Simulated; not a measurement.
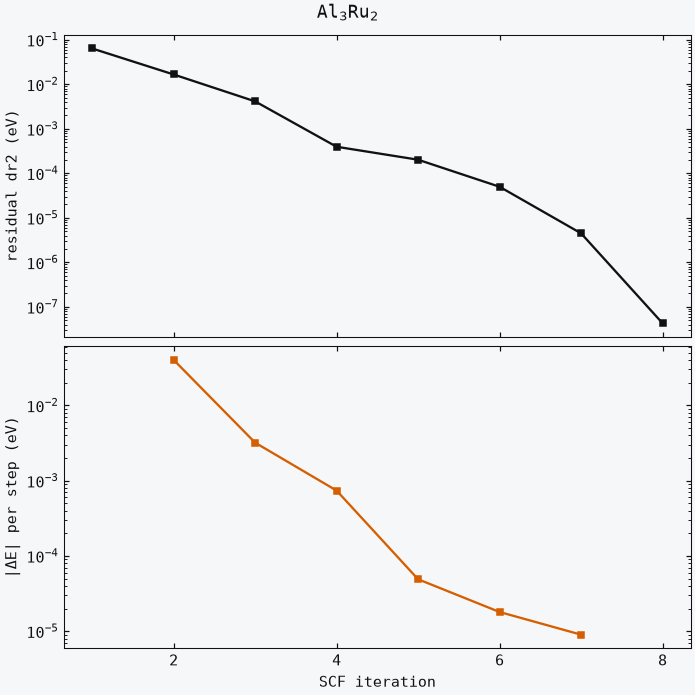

Plot: SCF iterations of a calculation: density residual dr2, step-to-step change of the Harris–Foulkes energy. The run: Al3Ru2 (I4mm, 5 atoms in the cell), by DFT r2SCAN, scalar-relativistic, plane waves, PAW; cutoff 500 eV, 16×16×16 k-mesh, Gaussian smearing of 0.1 eV. Energy differences below 3 × 10⁻⁶ eV aren't drawn. The starting density is a sum of atomic densities corrected by a trained network.

It converged, after 8 iterations. The residual falls at every step. The residual starts near 0.06 and ends near 4 × 10⁻⁸ eV.

Run time: the r2SCAN single point behind this (5 atoms in its input) took 1.9 min on one thread of Intel Xeon Platinum 8259CL (Skylake/Cascade Lake), with a peak memory of 0.93 GiB. The host was shared, and the program was a development build.
